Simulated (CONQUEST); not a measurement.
# Energy of Si along an even scaling of the cell

System: Si (4 atoms in the cell).
Method: Kohn-Sham DFT of a periodic cell, LDA, PseudoDojo NC LDA, no spin polarisation (CONQUEST 1.3).

The 7 runs differ only in the geometry, by an even scaling of the cell at fixed fractional positions. The structure derives from a Materials Project entry.

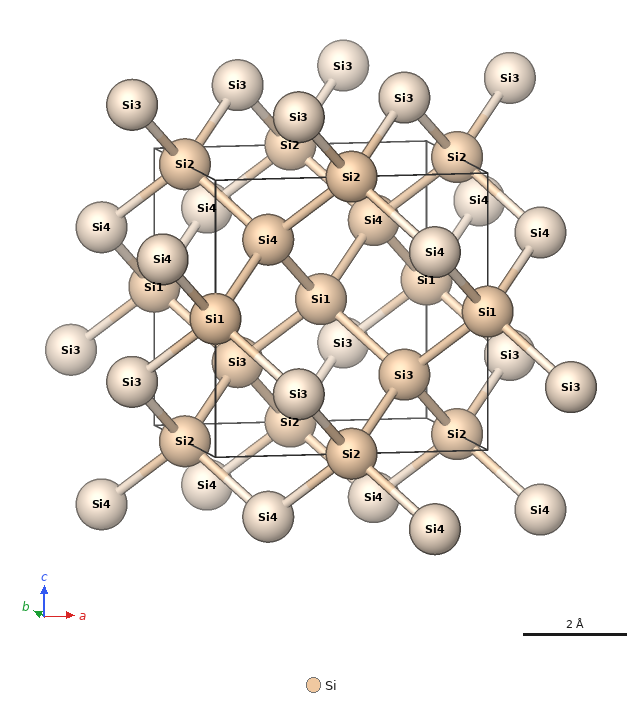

Figure 1. The structure of run 4 (ball-and-stick view of the cell 2 times as large as that of the calculation, set on its symmetry axes, seen slightly off an axis; neighbours outside the cell are drawn fainter; atoms are numbered from 1 in the order of the input).

**Input of run 4**
```
IO.Title Si
IO.Coordinates coords.dat
IO.FractionalAtomicCoords T
IO.Iprint 2
IO.Iprint_init 1
General.NumberOfSpecies 1
General.PseudopotentialType hamann
AtomMove.TypeOfRun static
AtomMove.FullStress T
Grid.PointsAlongX 36
Grid.PointsAlongY 36
Grid.PointsAlongZ 60
DM.SolutionMethod diagon
Diag.MPMesh T
Diag.GammaCentred T
Diag.MPMeshX 7
Diag.MPMeshY 7
Diag.MPMeshZ 5
Diag.kT 0.00183747
minE.SCTolerance 1e-6
SC.MaxIters 100
IO.AtomChargeOutput T
%block ChemicalSpeciesLabel
1 28.090 Si
%endblock
```

Command:
```bash
Conquest
```

Lattice vectors (Å) and fractional positions of run 4:
```
   3.849279    0.000000    0.000000
   0.000000    3.849279    0.000000
   0.000000    0.000000    5.443702
Si  0.000000  0.000000  0.500000
Si  0.500000  0.500000  0.000000
Si  0.000000  0.500000  0.250000
Si  0.500000  0.000000  0.750000
```

Run 2 has the same physical settings and fractional positions; its lattice vectors (Å) are:
```
   3.797255    0.000000    0.000000
   0.000000    3.797255    0.000000
   0.000000    0.000000    5.370130
```

**Results, with one run withheld**

```csv
run,volume per atom (Å³),"free energy per atom, from the lowest run given (meV)",pressure (GPa),gap on the mesh (eV)
1,18.955,14.12,5.13,0.35
2,19.358,?,?,?
3,19.761,0.00,0.66,0.42
4,20.165,0.72,−1.20,0.46
5,20.568,5.68,−2.83,0.49
6,20.971,14.75,−4.33,0.52
7,21.375,27.45,−5.72,0.55
```

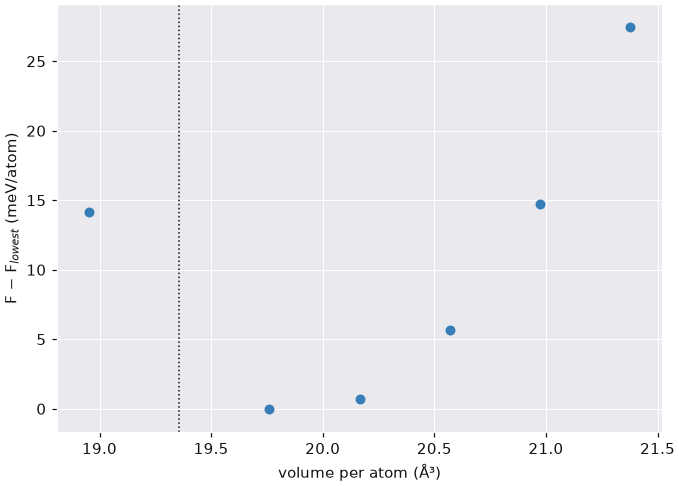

Figure 2. Free energy per atom of the runs given; the dotted line marks run 2.

What should run 2 give?

A cubic polynomial in V^(−2/3) (the Birch–Murnaghan form), fitted to the 6 runs given, misses them by at most 0.06 meV per atom. With x = V^(−2/3) − 0.13450 Å⁻², it reads F = 1.594 − 2291.9 x + 6.9885e+05 x² + 4.0174e+05 x³ (meV per atom). At run 2 it gives 4.34 meV per atom, and the run itself gives 4.27. The slope of the fit gives a pressure −dF/dV of 2.76 GPa there, and the run prints 2.79 GPa. The fit has its minimum at 19.908 Å³ per atom, where V d²F/dV² gives 92.9 GPa: the bulk modulus at this level, since symmetry fixes the shape and the positions. The gap on the mesh goes, without turning, from 0.35 eV in run 1 to 0.55 eV in run 7; run 2 has 0.39 eV. These are gaps of this functional on this mesh, which can miss the band edges; they aren't the measured gap.

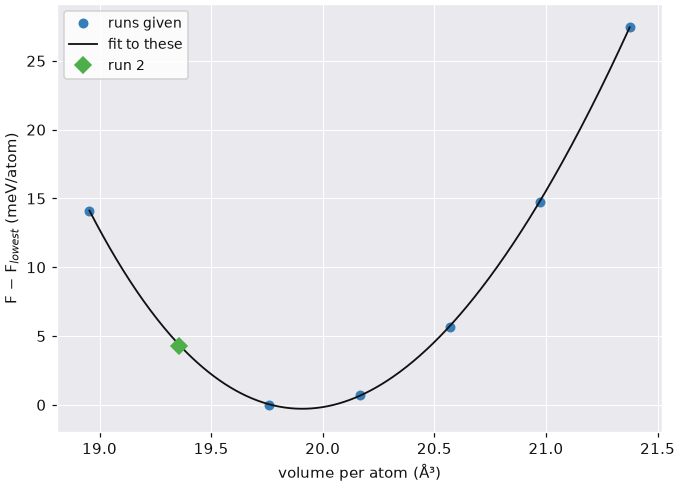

Figure 3. The fit and the withheld run.

**Some lines of the output (run 2)**
```
[...]
          DFT Total Energy                 :       -17.028306796542502 Ha
          Free Energy (E-TS)               :       -17.034951075767246 Ha
          DFT Total Energy                 :       -17.032312514714960 Ha
          Free Energy (E-TS)               :       -17.032883397403779 Ha
          DFT Total Energy                 :       -17.032817860098902 Ha
          Free Energy (E-TS)               :       -17.032844299587911 Ha
          DFT Total Energy                 :       -17.032830049084144 Ha
          Free Energy (E-TS)               :       -17.032844164231474 Ha
          DFT Total Energy                 :       -17.032829894744321 Ha
          Free Energy (E-TS)               :       -17.032843987596110 Ha
          DFT Total Energy                 :       -17.032829724869281 Ha
      | Free Energy as E-TS      =       -17.032843987596110 Ha
      |* DFT total energy        =       -17.032829724869281 Ha
    force: Average pressure:      2.78831545 GPa
```

Notes: With a small basis of atomic orbitals these values can differ much from converged plane-wave results.

Cost: 7 timed runs behind this (LDA equation of state) took 53 to 62 s of wall time each (median 54 s), on one thread of Intel Xeon Platinum 8375C (Ice Lake). The hosts were shared with other jobs, which can slow a run.
